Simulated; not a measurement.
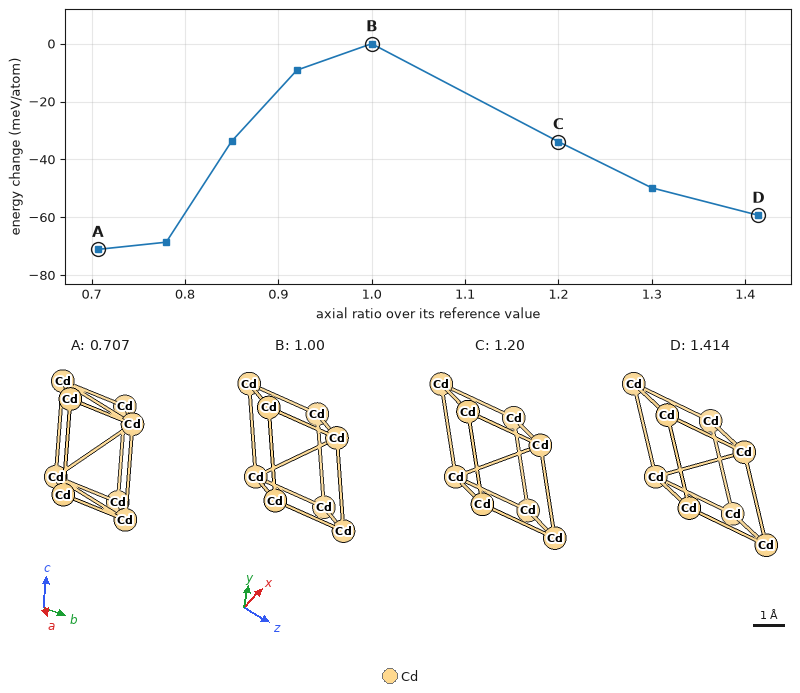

A scan of solid Cd (Im-3m): the ratio of the cell's length along z to its lengths across, counted as 1 for the reference, is changed at fixed volume (a tetragonal or Bain path), with the atoms kept at their fractional coordinates. x, y and z are the Cartesian axes of the input. The lettered frames are marked on the plot. The picture is a ball-and-stick view of the cell of the calculation, seen slightly off an axis.

Computed with DFT r2SCAN, scalar-relativistic, plane waves, PAW. Settings: plane-wave cutoff 500 eV; k-point mesh 20 × 20 × 20; occupations gaussian; smearing width 0.15 eV; no spin polarisation. Energies (free energies at the smearing named) are counted from the cell as listed in its source, which wasn't relaxed.

**Describe the profile.**

Of the computed points the lowest is at the relative ratio 0.707, −71.1 meV/atom. A local maximum lies at 1.00 (0.0 meV/atom). At the ends of the scan the energy is −71.1 meV/atom (0.707) and −59.3 meV/atom (1.414). The unrelaxed reference is under a pressure of −1.3 GPa. The distortion takes the space group from Im-3m to I4/mmm, except for Fm-3m at 1.414. At the relative ratio 1.414 the cell of the drawing goes a 3.091 → 3.179 Å, b 3.091 → 3.179 Å, c 3.091 → 3.179 Å, α 109.5° → 120.0°, β 109.5° → 120.0°, γ 109.5° → 90.0°.

The computed points:

```
axial ratio over its reference value  energy change (meV/atom)
                               0.707                     −71.1
                               0.780                     −68.6
                               0.850                     −33.7
                               0.920                      −9.1
                               1.000                       0.0
                               1.200                     −33.9
                               1.300                     −49.8
                               1.414                     −59.3
```

Run times: 8 of the runs behind this (r2SCAN single point) needed 4.7 to 12 s of wall time each (median 11 s), on one thread (processor not recorded). The program was a development build.
